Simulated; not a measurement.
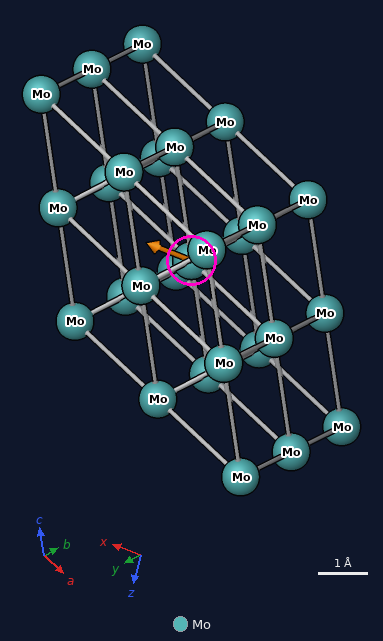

Crystalline Mo (Im-3m): Mo1 (one in each cell of 8 atoms) is moved along Cartesian [1 0 0], all else fixed. The picture shows the reference cell. The orange arrows give the direction of positive displacement. The ringed atoms are those of the scanned coordinate. The picture is a ball-and-stick view of the cell of the calculation, seen slightly off an axis.

All numbers below come from an electronic-structure code, DFT PBE, scalar-relativistic, plane waves, PAW. Set-up: plane-wave cutoff 420 eV; k-point mesh 12 × 12 × 12; occupations gaussian; smearing width 0.15 eV; no spin polarisation. Energies (free energies at the smearing named) are counted from the cell as listed in its source, which wasn't relaxed.

```xyz
8
Lattice="-3.1420 -3.1420 3.1420 -3.1420 3.1420 -3.1420 3.1420 -3.1420 -3.1420" Properties=species:S:1:pos:R:3 pbc="T T T"
Mo   -1.5710   -1.5710   -1.5710
Mo    0.0000    0.0000   -3.1420
Mo    0.0000   -3.1420    0.0000
Mo    1.5710   -1.5710   -1.5710
Mo   -3.1420    0.0000    0.0000
Mo   -4.7130   -1.5710    1.5710
Mo   -1.5710   -1.5710   -4.7130
Mo    0.0000    0.0000    0.0000
```

**Predict the energy profile (the displacement: −0.20, −0.16, −0.12, −0.08, −0.04, 0.00, 0.04, 0.06, 0.08, 0.10, 0.12, 0.14, 0.16, 0.18, 0.20 Å).**

| displacement (Å) | energy change (meV/cell) |
| --- | --- |
| −0.20 | 261.1 |
| −0.16 | 166.1 |
| −0.12 | 93.0 |
| −0.08 | 41.2 |
| −0.04 | 10.3 |
| 0.00 | 0.0 |
| 0.04 | 10.3 |
| 0.06 | 23.1 |
| 0.08 | 41.2 |
| 0.10 | 64.5 |
| 0.12 | 93.0 |
| 0.14 | 126.9 |
| 0.16 | 166.1 |
| 0.18 | 210.8 |
| 0.20 | 261.1 |

Points that are alike by symmetry were computed once.

Of the computed points the lowest is at the displacement 0.00 Å, 0.0 meV/cell. At the ends of the scan the energy is 261.1 meV/cell (−0.20 Å) and 261.1 meV/cell (0.20 Å). A fit over the points gives a curvature at zero of about 13 eV/Å². The well is symmetric. At the highest point the shortest interatomic distance is 2.61 Å, against 2.72 Å in the reference. The distortion takes the space group from Im-3m to I4mm.

Timing: 10 of the runs behind this (PBE single point; inputs of 8 atoms) needed 12 to 50 s of wall time each (median 30 s), on 2 threads of Arm Neoverse V2 or virtual AMD Turin (Zen 5). Launch command: `dft run input.yaml --threads 2 --pin off --max-ram 5120MiB --backend cpu --events-out ev --progress --plain --runs-dir out`. The hosts were shared with other jobs. The program was a development build.
